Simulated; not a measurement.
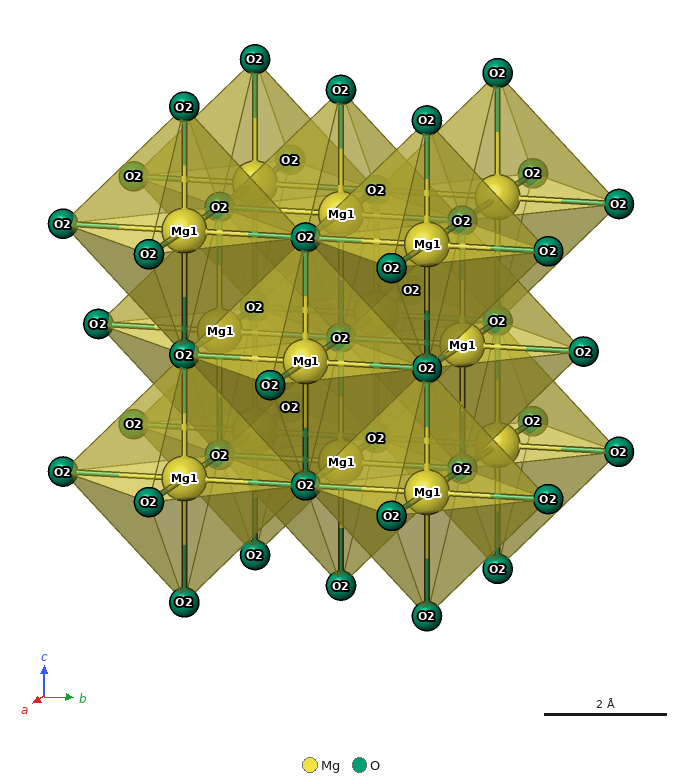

**Figure 1.** The input geometry of run 1 (polyhedral view of the cell 4 times as large as that of the calculation, set on its symmetry axes, seen slightly off an axis; polyhedra are completed across the faces of the cell; atoms are numbered from 1 in the order of the input).

**MgO: one change and its effect**

System: MgO (Fm-3m, 2 atoms in the cell).
Method of run 1: DFT r2SCAN, scalar-relativistic, plane waves, PAW, no spin polarisation.

The structure derives from an entry of the Crystallography Open Database. Text and figures count atoms from 1; the logs count them from 0 in places.

The input, run 1:
```yaml
crystal:
  lattice:
    - [0.0, 2.0809329073, 2.0809329073]
    - [2.0809329073, 0.0, 2.0809329073]
    - [2.0809329073, 2.0809329073, 0.0]
  atoms:
    - { symbol: Mg, position: [0.0, 0.0, 0.0] }
    - { symbol: O, position: [0.5, 0.5, 0.5] }
basis:
  ecutwfc: 500
kpoints:
  mp_grid: { grid: [10, 10, 10] }
hamiltonian:
  xc: r2scan
scf:
  occupations: { method: gaussian, width: 0.02 }
output:
  forces: true
  stress: true
  eigenvalues: true
```

Command:
```bash
dft run input.yaml --threads 1 --pin off --max-ram 2560MiB --backend cpu --events-out ev --progress --plain --runs-dir out
```

Hardware: 1 thread of Arm Neoverse V1, 112 GiB of memory available, shared host.

Output, shortened to warnings, some set-up lines, iterations and results (run 1):
```
Basis set: ecut = 500 eV, 459 PW (Γ), exchange–correlation on 96×96×96 points (64 copies of the dense FFT grid, shifted against one another)
Symmetry: 48 space group operations
k-points: 47 of 1000
Initial density: superposition of atomic densities (neutral atoms: chi_scale 0, normalization atom), corrected by the library's trained network
[...]
SCF iter   1: F=—  HF=-2498.236773 eV  |F-HF|=—  |Δ(HF+E_count)|=         —  Δρ=9.83e-3  dr2=9.46e-3  dr2_τ=7.66e-2  ethr=1.77e-3  ⟨swp⟩=5.9  Hψ=3375  notcnv=0
SCF iter   2: F=—  HF=-2498.325710 eV  |F-HF|=—  |Δ(HF+E_count)|=   8.89e-2  Δρ=4.68e-3  dr2=1.59e-3  dr2_τ=2.12e-4  ethr=5.91e-5  ⟨swp⟩=3.0  Hψ=1664  notcnv=0
SCF iter   3: F=—  HF=-2498.325784 eV  |F-HF|=—  |Δ(HF+E_count)|=   7.41e-5  Δρ=9.87e-4  dr2=6.82e-5  dr2_τ=1.14e-5  ethr=9.96e-6  ⟨swp⟩=3.0  Hψ=1064  notcnv=0
SCF iter   4: F=—  HF=-2498.325783 eV  |F-HF|=—  |Δ(HF+E_count)|=   1.31e-6  Δρ=5.10e-5  dr2=1.67e-7  dr2_τ=7.02e-8  ethr=4.26e-7  ⟨swp⟩=1.4  Hψ=695  notcnv=0
SCF iter   5: F=-2498.325783 eV  HF=-2498.325783 eV  |F-HF|=1.78e-8  |Δ(HF+E_count)|=   3.28e-7  Δρ=1.72e-5  dr2=2.48e-8  dr2_τ=4.19e-9  ethr=1.05e-9  ⟨swp⟩=2.1  Hψ=920  …
SCF iter   6: F=-2498.325783 eV  HF=-2498.325783 eV  |F-HF|=1.97e-8  |Δ(HF+E_count)|=   2.32e-9  Δρ=1.20e-5  dr2=2.27e-8  dr2_τ=1.84e-9  ethr=1.55e-10  ⟨swp⟩=2.0  Hψ=1880  …
SCF 1 converged in 6 iterations: F = -2498.325783 eV  dr2 = 2.27e-8
SCF converged after 6 iterations
Free energy (F): -2498.325783 eV
Harris-Foulkes:  -2498.325783 eV  (|F-HF|=1.97e-8)
Internal energy: -2498.325783 eV  (E = F + TS)
E sigma→0 (E₀):  -2498.325783 eV
Fermi energy:    11.168351 eV
--- Per-component energies (eV) ---
  E_band       = -304.794050
  E_kinetic    = 257.677337
  E_local      = -1582.270377  (includes V_loc(G=0)·N_el)
  E_nonlocal   = 142.599660
  E_hartree    = 548.161523
  E_xc         = -103.595717
  E_vxc        = -149.456975  (∫ρ·V_xc dr)
  E_paw        = -455.923314  (= ΣΔE_a)
  E_vpaw       = -79.288559  (= ΣTr[D̂ρ^β])
  E_aug_tail   = 0.000973  (compensation charges beyond the density's cutoff)
  E_vtau       = 9.619872  (kinetic-family band-sum trace: ∫τ·v_τ [+ j·A + Jᵃ·Aᵃ] dr)
  E_ewald      = -1304.917719
  E_core_change = -0.058149  (= ΣΔE_core)
  E_smearing   = -0.000000  (= −TS)
  E_closure    = -0.000000  (closes the sum)
  Σ components = -2498.325783   (vs F -2498.325783, Δ=0.00e0)
--- Forces (eV/Å), atoms counted from 1 ---
  atom   1  Mg    -0.00000000    -0.00000000    -0.00000000
  atom   2  O      0.00000000    -0.00000000     0.00000000
  max |Σ_I F_I| component: 1.18e-29 eV/Å
--- Stress (GPa, compression-positive) ---
        5.421263      -0.000000       0.000000
       -0.000000       5.421263      -0.000000
        0.000000       0.000000       5.421263
  P = ⅓ Tr σ = 5.4213 GPa (54.213 kbar)
```

For run 2 the input was changed thus:
```diff
-  ecutwfc: 500
+  ecutwfc: "18.4 Ry"
```

How does run 2 compare with run 1?

The free energy of run 2 is 991.6 meV per atom higher, which measures how much it depends on this numerical setting. The gap on the mesh goes from 6.00 to 5.94 eV. The pressure goes from 5.42 to 4.64 GPa. More plane waves can only lower the energy of a fixed Hamiltonian, so the higher cutoff gives the lower value. The SCF takes 7 iterations against 6. The plane waves at Γ go from 459 to 169.

Output, shortened to warnings, some set-up lines, iterations and results (run 2):
```
Warning: basis.ecutwfc = 250.34475346308957 eV is below the records' recommended 500 eV, and the density's cutoff is lower with it unless basis.ecutrho_ratio is high enough to keep the records' density cutoff: compare with a run at a higher cutoff
Basis set: ecut = 250.34475346308957 eV, 169 PW (Γ), exchange–correlation on 64×64×64 points (64 copies of the dense FFT grid, shifted against one another)
Symmetry: 48 space group operations
k-points: 47 of 1000
Initial density: superposition of atomic densities (neutral atoms: chi_scale 0, normalization atom), corrected by the library's trained network
[...]
SCF iter   1: F=—  HF=-2496.270378 eV  |F-HF|=—  |Δ(HF+E_count)|=         —  Δρ=5.45e-2  dr2=1.43e-1  dr2_τ=6.43e-2  ethr=1.77e-3  ⟨swp⟩=5.6  Hψ=3047  notcnv=0
SCF iter   2: F=—  HF=-2496.345422 eV  |F-HF|=—  |Δ(HF+E_count)|=   7.50e-2  Δρ=2.10e-2  dr2=3.81e-2  dr2_τ=1.08e-2  ethr=8.96e-4  ⟨swp⟩=2.3  Hψ=1239  notcnv=0
SCF iter   3: F=—  HF=-2496.341908 eV  |F-HF|=—  |Δ(HF+E_count)|=   3.51e-3  Δρ=1.14e-2  dr2=4.57e-3  dr2_τ=2.61e-3  ethr=2.38e-4  ⟨swp⟩=2.3  Hψ=854  notcnv=0
SCF iter   4: F=—  HF=-2496.342422 eV  |F-HF|=—  |Δ(HF+E_count)|=   5.14e-4  Δρ=4.75e-3  dr2=7.69e-4  dr2_τ=3.68e-4  ethr=2.85e-5  ⟨swp⟩=2.0  Hψ=752  notcnv=0
SCF iter   5: F=—  HF=-2496.342569 eV  |F-HF|=—  |Δ(HF+E_count)|=   1.47e-4  Δρ=1.05e-3  dr2=3.79e-5  dr2_τ=1.77e-5  ethr=4.81e-6  ⟨swp⟩=2.0  Hψ=857  notcnv=0
SCF iter   6: F=—  HF=-2496.342575 eV  |F-HF|=—  |Δ(HF+E_count)|=   6.39e-6  Δρ=1.16e-4  dr2=4.56e-7  dr2_τ=2.07e-7  ethr=2.37e-7  ⟨swp⟩=2.0  Hψ=711  notcnv=0
SCF iter   7: F=-2496.342575 eV  HF=-2496.342575 eV  |F-HF|=2.41e-10  |Δ(HF+E_count)|=   7.84e-8  Δρ=6.85e-6  dr2=1.82e-9  dr2_τ=6.60e-10  ethr=6.25e-10  ⟨swp⟩=4.9  Hψ=2361  …
SCF 1 converged in 7 iterations: F = -2496.342575 eV  dr2 = 1.82e-9
SCF converged after 7 iterations
Free energy (F): -2496.342575 eV
Harris-Foulkes:  -2496.342575 eV  (|F-HF|=2.41e-10)
Internal energy: -2496.342575 eV  (E = F + TS)
E sigma→0 (E₀):  -2496.342575 eV
Fermi energy:    11.024316 eV
--- Per-component energies (eV) ---
  E_band       = -306.738773
  E_kinetic    = 266.371184
  E_local      = -1578.296246  (includes V_loc(G=0)·N_el)
  E_nonlocal   = 134.868805
  E_hartree    = 545.809751
  E_xc         = -106.018061
  E_vxc        = -153.177373  (∫ρ·V_xc dr)
  E_paw        = -454.115509  (= ΣΔE_a)
  E_vpaw       = -78.165042  (= ΣTr[D̂ρ^β])
  E_aug_tail   = 0.013370  (compensation charges beyond the density's cutoff)
  E_vtau       = 10.026744  (kinetic-family band-sum trace: ∫τ·v_τ [+ j·A + Jᵃ·Aᵃ] dr)
  E_ewald      = -1304.917719
  E_core_change = -0.058149  (= ΣΔE_core)
  E_smearing   = -0.000000  (= −TS)
  E_closure    = -0.000000  (closes the sum)
  Σ components = -2496.342575   (vs F -2496.342575, Δ=0.00e0)
--- Forces (eV/Å), atoms counted from 1 ---
  atom   1  Mg    -0.00000000    -0.00000000    -0.00000000
  atom   2  O      0.00000000    -0.00000000     0.00000000
  max |Σ_I F_I| component: 1.30e-29 eV/Å
--- Stress (GPa, compression-positive) ---
        4.637975       0.000000       0.000000
        0.000000       4.637975      -0.000000
        0.000000       0.000000       4.637975
  P = ⅓ Tr σ = 4.6380 GPa (46.380 kbar)
```

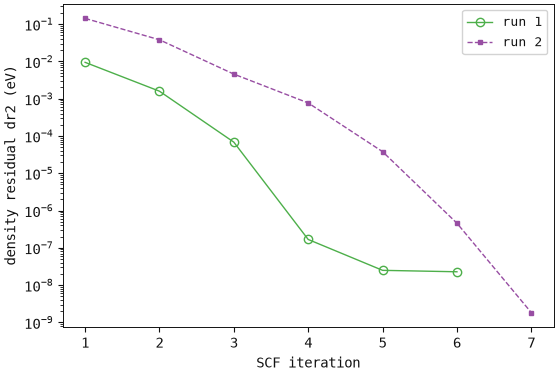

**Figure 2.** Convergence of the two runs: density residual dr2 against the SCF iteration. Run 1 takes 6 iterations in all, and run 2 takes 7.

The two runs side by side:

```tsv
quantity	run 1	run 2
outcome	converged	converged
free energy per atom (eV)	−1249.1629	−1248.1713
gap on the mesh (eV)	6.00	5.94
pressure (GPa)	5.42	4.64
largest force (eV/Å)	0.000	0.000
SCF iterations	6	7
irreducible k-points	47	47
plane waves at Γ	459	169
wall time (shared host)	2.1 s	1.2 s
```

For run 1: The cell is under a pressure of 5.4 GPa at this level, so it is not at its volume of zero pressure. For run 2: These settings are looser than, or depart from, a standard set-up, so the numbers are not reference values for this system. Warnings: the cutoff is below the recommended one.
